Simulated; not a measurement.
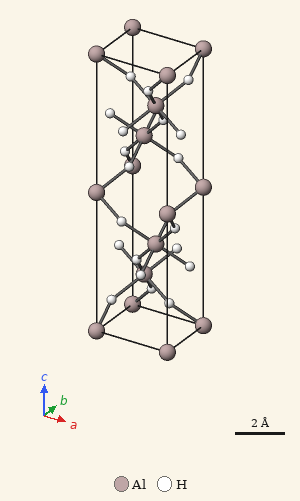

Phonons of crystalline AlH₃, at the zone centre. The picture is a ball-and-stick view of the conventional cell (3 times the calculation's cell), seen slightly off an axis. Lengths and directions refer to the drawn axes.

Computed with DFT PBE, scalar-relativistic, plane waves, PAW. (plane-wave cutoff 420 eV; k-point mesh 6 × 6 × 6; occupations fixed; no spin polarisation)

Frequencies are those without the non-analytic (LO–TO) term.

List the optical modes.

The calculation's cell holds 8 atoms, so there are 21 optical modes, in 14 levels. The optical modes span 4E_u + 2A₁u + 3E_g + 2A₂u + A₁g + 2A₂g. No level is unstable.

| level | symmetry | frequency (cm⁻¹) | activity |
| --- | --- | --- | --- |
| 1 | E_u | 310 | infrared-active |
| 2 | A₁u | 367 | silent |
| 3 | E_g | 468 | Raman-active |
| 4 | A₂u | 549 | infrared-active |
| 5 | E_u | 617 | infrared-active |
| 6 | A₁g | 714 | Raman-active |
| 7 | E_u | 842 | infrared-active |
| 8 | A₂g | 876 | silent |
| 9 | A₁u | 909 | silent |
| 10 | E_g | 1017 | Raman-active |
| 11 | E_g | 1496 | Raman-active |
| 12 | A₂u | 1697 | infrared-active |
| 13 | E_u | 1731 | infrared-active |
| 14 | A₂g | 1986 | silent |

The modes drawn as arrows (one member of each degenerate set), 6 of the levels:

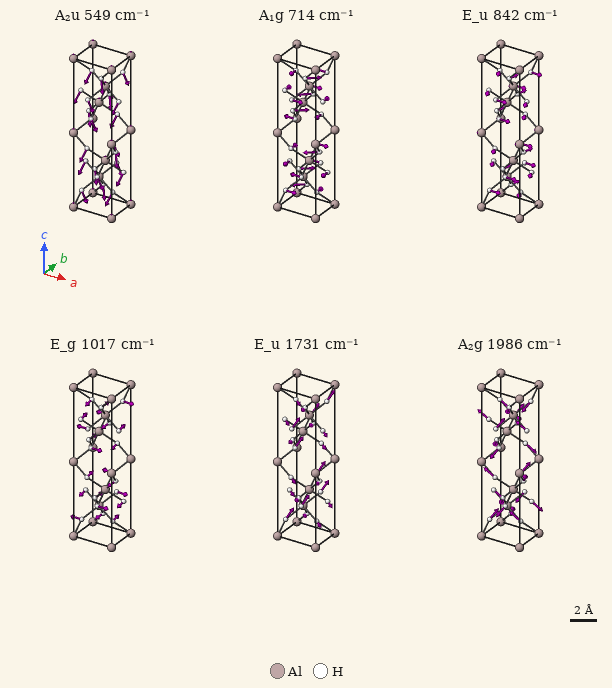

The PBE phonon run behind this took 3.2 min on one thread of Arm Neoverse V2, with a peak memory of 0.63 GiB. Command: `dft run input.yaml --threads 1 --pin off --max-ram 2560MiB --backend cpu --events-out ev --progress --plain --runs-dir out`. The host was shared, so the time is rough. The program was a development build.
